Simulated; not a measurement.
TiAl: single-point calculation

System: TiAl (Amm2, 4 atoms in the cell).
Method: DFT, PBEsol, plane waves, PAW, PAW set soft_1, no spin polarisation.

The structure derives from a Materials Project entry. Figures and captions count atoms from 1; the log counts them from 0 in places.

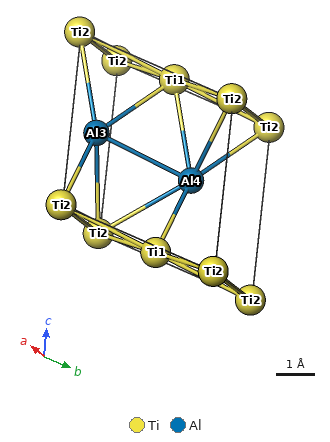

Fig. 1: The structure as given in the input (ball-and-stick view of the cell of the calculation, seen at an oblique angle; atoms are numbered from 1 in the order of the input). An atom can appear more than once, as a periodic image. Near neighbours in the periodic cell (some may lie outside the picture): Ti has 6 Al at 2.80 to 2.91 Å and 6 Ti at 2.85 Å; Al has 6 Al at 2.85 Å and 6 Ti at 2.80 to 2.91 Å.

## Summary

| quantity | value |
| --- | --- |
| outcome | converged |
| space group (tolerance 0.01 Å) | Amm2 (38) |
| electrons treated | 30 |
| free energy | −5997.8997 eV |
| Fermi energy | 10.646 eV |
| gap on the k-point mesh | none (metallic) |
| pressure | 0.18 GPa |
| largest force (length of the vector) | 0.232 eV/Å |
| hardware | 2 threads of Arm Neoverse N1, 98 GiB of memory available, shared host |
| wall time | 81 s (CPU time 2.7 min) |
| peak memory | 1.1 GiB |

## Remarks

Settings noted for this run: accuracy set to high; basis.ecutrho_ratio set to 9; basis.ecutwfc removed. The program warns: the PAW datasets were made with another functional.

## The input
```yaml
crystal:
  lattice:
    - [-2.8475477342, 0.0, 0.0]
    - [0.0, 4.9320973526, 0.0]
    - [1.4237738671, -2.4660486763, -4.6191923826]
  atoms:
    - { symbol: Ti, position: [0.5, 0.4902855597, 0.0] }
    - { symbol: Ti, position: [0.0, -0.0097144403, 0.0] }
    - { symbol: Al, position: [0.75, 0.1005673808, 0.5] }
    - { symbol: Al, position: [0.25, 0.6005673808, 0.5] }
basis:
  ecutrho_ratio: 9
kpoints:
  mp_grid: { grid: [16, 16, 16] }
hamiltonian:
  xc: pbesol
  pseudopotentials: { kind: paw, paw: { folder: soft_1 } }
scf:
  occupations: { method: gaussian, width: 0.15 }
output:
  forces: true
  eigenvalues: true
  stress: true
accuracy: high
```

Command:
```bash
dft run input.yaml --threads 2 --pin off --max-ram 4096MiB --backend cpu --events-out ev --progress --plain --runs-dir out
```

## Output
```
Warning: [file] the record states the generating functional pbe (its physics header spells it `PBE`), which answers neither for hamiltonian.xc's functional nor for the pbesol family's — results may be inconsistent (PPs are generated against a specific XC)
Warning: [file] the record states the generating functional pbe (its physics header spells it `PBE`), which answers neither for hamiltonian.xc's functional nor for the pbesol family's — results may be inconsistent (PPs are generated against a specific XC)
Engine: dft, aarch64-unknown-linux-gnu
Pseudopotentials: kind: paw
Pseudopotential: Ti, paw, valence charge 12, recommended cutoff 420 eV (normal), [file]
Pseudopotential: Al, paw, valence charge 3, recommended cutoff 420 eV (normal), [file]
Functional definition: PBEsol
  exchange = pbesol_x
  correlation = pbesol_c
Crystal: 4 atoms, lattice volume = 64.874 Å³
Basis set: ecut = 420 eV, 1263 PW (Γ), exchange–correlation on 72×120×128 points (8 copies of the dense FFT grid, shifted against one another)
Bands: 19, of which v1, the nominal top of the filled ones, is band 15 counted from 1 (14 counted from 0)
Symmetry: 8 space group operations
Space group: Amm2 (ITA 38), of the structure as read, at distance tolerance 4.0e-5 Å
k-points: 621 of 4096 (time reversal used)
Non-local potential: Ti, projectors of the file, l = 0: 3, l = 1: 2, l = 2: 3, l = 3: 1
Non-local potential: Al, projectors of the file, l = 0: 2, l = 1: 2, l = 2: 1
PAW form: soft (Blöchl's): semilocal exchange-correlation on the pseudo side does not see the compensation charge
PAW frozen core: Ti, regenerated for the run's functional, and the local potential with it (the file was generated under x = pbe(κ = 0.804, μ = 0.2195149727645171), c = pbe(β = 0.06672455060314922))
PAW frozen core: Al, regenerated for the run's functional, and the local potential with it (the file was generated under x = pbe(κ = 0.804, μ = 0.2195149727645171), c = pbe(β = 0.06672455060314922))
PAW one-centre angular grid: Ti, 590 points (default); XC on 64 Gauss nodes
PAW one-centre angular grid: Al, 110 points (default); XC on 64 Gauss nodes
Initial density: superposition of atomic densities (chi_scale 0.1, normalization cell, long waves kept (reshape's long-wave potential 0.00 eV rms))
Initial wavefunctions: pseudopotential atomic-orbital guess
Functional: x = pbesol(κ = 0.804, μ = 0.12345679012345678), c = pbesol(β = 0.046)
SCF iter   1: F=—  HF=-5998.589818 eV  |F-HF|=—  |Δ(HF+E_count)|=         —  Δρ=4.41e-2  dr2=1.78e0  ethr=3.10e-3  ⟨swp⟩=5.0  Hψ=49904  notcnv=0
preconditioner: auto → Kerker (q_TF=auto, 2.399 Å⁻¹)  [metal: Δε(μ)=0.001 eV  Ē_g=3.931 eV  σ=0.150 eV  W_gap=0.00  n_scr=10 (ndim 8)  ℏωp=17.2 eV  f_vac=0.000  D(μ)=4.77/eV (n_scr^D=50)]
SCF iter   2: F=—  HF=-5998.158403 eV  |F-HF|=—  |Δ(HF+E_count)|=   4.31e-1  Δρ=2.38e-2  dr2=6.94e-1  ethr=3.10e-3  ⟨swp⟩=2.5  Hψ=22937  notcnv=0
SCF iter   3: F=—  HF=-5997.910477 eV  |F-HF|=—  |Δ(HF+E_count)|=   2.48e-1  Δρ=4.82e-3  dr2=2.70e-2  ethr=2.31e-3  ⟨swp⟩=2.1  Hψ=18272  notcnv=0
SCF iter   4: F=—  HF=-5997.899960 eV  |F-HF|=—  |Δ(HF+E_count)|=   1.05e-2  Δρ=9.63e-4  dr2=5.34e-4  ethr=8.99e-5  ⟨swp⟩=2.1  Hψ=20694  notcnv=0
SCF iter   5: F=—  HF=-5997.899757 eV  |F-HF|=—  |Δ(HF+E_count)|=   2.04e-4  Δρ=2.40e-4  dr2=5.74e-5  ethr=1.78e-6  ⟨swp⟩=2.0  Hψ=16182  notcnv=0
SCF iter   6: F=—  HF=-5997.899740 eV  |F-HF|=—  |Δ(HF+E_count)|=   1.67e-5  Δρ=5.02e-5  dr2=9.77e-7  ethr=1.91e-7  ⟨swp⟩=2.1  Hψ=14987  notcnv=0
iter 7 met the thresholds in force, and the SCF goes on for the forces or the stress (scf.convergence.dr2_threshold)
SCF iter   7: F=-5997.899739 eV  HF=-5997.899739 eV  |F-HF|=6.76e-8  |Δ(HF+E_count)|=   3.86e-7  Δρ=1.21e-5  dr2=9.26e-8  ethr=3.33e-10  ⟨swp⟩=5.3  Hψ=50999  notcnv=0
SCF iter   8: F=—  HF=-5997.899739 eV  |F-HF|=—  |Δ(HF+E_count)|=   1.75e-8  Δρ=2.05e-6  dr2=3.35e-9  ethr=3.09e-10  ⟨swp⟩=2.4  Hψ=17940  notcnv=0
SCF iter   9: F=—  HF=-5997.899739 eV  |F-HF|=—  |Δ(HF+E_count)|=  6.43e-10  Δρ=2.53e-7  dr2=4.04e-11  ethr=1.12e-11  ⟨swp⟩=2.1  Hψ=15716  notcnv=0
SCF iter  10: F=-5997.899739 eV  HF=-5997.899739 eV  |F-HF|=9.09e-13  |Δ(HF+E_count)|=  1.27e-11  Δρ=5.16e-8  dr2=1.44e-12  ethr=1.00e-12  ⟨swp⟩=3.2  Hψ=33656  notcnv=0
SCF 1 converged in 10 iterations: F = -5997.899739 eV  dr2 = 1.44e-12
  greatest PAW one-centre occupation: 0.999 electrons in one spin orbital (limit 2), on the Ti atom at site 1 (counted from 0), in its partial waves of l = 0
```

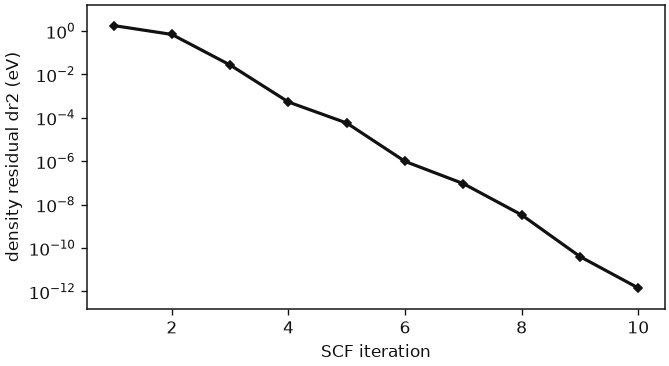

Fig. 2: Convergence of the self-consistent field: density residual dr2 against the SCF iteration. The residual falls at every step.

```
SCF converged after 10 iterations
Free energy (F): -5997.899739 eV
Harris-Foulkes:  -5997.899739 eV  (|F-HF|=9.09e-13)
Internal energy: -5997.841013 eV  (E = F + TS)
E sigma→0 (E₀):  -5997.870376 eV
Entropy (-TS):   -0.058726 eV (-14.682 meV/atom)
Fermi energy:    10.645712 eV
--- Per-component energies (eV) ---
  E_band       = -330.663272
  E_kinetic    = 608.478295
  E_local      = -2403.781299  (includes V_loc(G=0)·N_el)
  E_nonlocal   = 144.993636
  E_hartree    = 1011.688941
  E_xc         = -306.096835
  E_vxc        = -349.661294  (∫ρ·V_xc dr)
  E_paw        = -2948.286678  (= ΣΔE_a)
  E_vpaw       = -354.070473  (= ΣTr[D̂ρ^β])
  E_aug_tail   = -0.000007  (compensation charges beyond the density's cutoff)
  E_ewald      = -2105.154114
  E_core_change = 0.317047  (= ΣΔE_core)
  E_smearing   = -0.058726  (= −TS)
  E_closure    = -0.000000  (closes the sum)
  Σ components = -5997.899739   (vs F -5997.899739, Δ=0.00e0)
--- Forces (eV/Å), atoms counted from 1 ---
  atom   1  Ti     0.00000000     0.23199704     0.00000000
  atom   2  Ti     0.00000000     0.23199704     0.00000000
  atom   3  Al    -0.00000000    -0.23199706     0.00000000
  atom   4  Al    -0.00000000    -0.23199706     0.00000000
  max |Σ_I F_I| component: 3.29e-8 eV/Å
--- Stress (GPa, compression-positive) ---
        2.380070      -0.000000      -0.000000
       -0.000000      -2.178612      -0.000000
       -0.000000      -0.000000       0.335422
  P = ⅓ Tr σ = 0.1790 GPa (1.790 kbar)
--- Band table (eV; the first three rows and the last of 621) ---
  k-point 0: bands = ["-45.5476", "-45.4417", "-22.1728", "-21.9912", "-21.8907", "-21.6820", "-21.5482", "-21.5384", "1.6195", "6.9288", "8.3109", "8.3401", "8.7034", "8.8578", "11.2929", "11.6443", "11.9484", "11.9649", "12.5599"]
  k-point 1: bands = ["-45.5476", "-45.4417", "-22.1728", "-21.9914", "-21.8906", "-21.6820", "-21.5482", "-21.5384", "1.6451", "6.9495", "8.0488", "8.1357", "8.8609", "9.0940", "11.1957", "11.6989", "11.9490", "11.9655", "12.5674"]
  k-point 2: bands = ["-45.5476", "-45.4417", "-22.1729", "-21.9920", "-21.8903", "-21.6820", "-21.5482", "-21.5384", "1.7204", "7.0106", "7.5656", "7.8544", "9.0876", "9.4190", "10.9389", "11.8785", "11.9506", "11.9671", "12.5887"]
  k-point 620: bands = ["-45.4416", "-45.4416", "-22.1675", "-22.1675", "-21.8885", "-21.8885", "-21.6895", "-21.6895", "7.2340", "7.2340", "7.3492", "7.3492", "9.3795", "9.3795", "10.1485", "10.1485", "12.6189", "12.6189", "12.7045"]
```

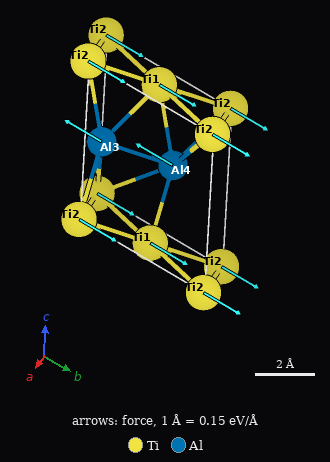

Fig. 3: Forces on the atoms as teal arrows (ball-and-stick view of the cell of the calculation, seen slightly off an axis; atoms are numbered from 1 in the order of the input). The largest act on Al3, Al4 (0.23 eV/Å); Ti1, Ti2 (0.23 eV/Å). The geometry is not a stationary point of this energy.

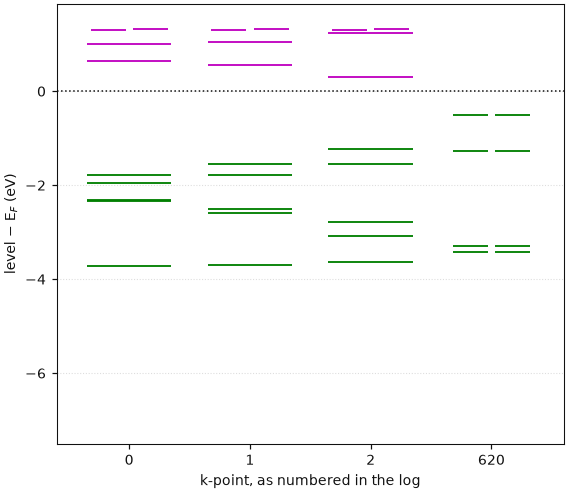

Fig. 4: Kohn–Sham levels near the Fermi level (dotted) at the few k-points that the log prints; levels within 0.02 eV of each other stand side by side. The system is metallic on the full mesh.
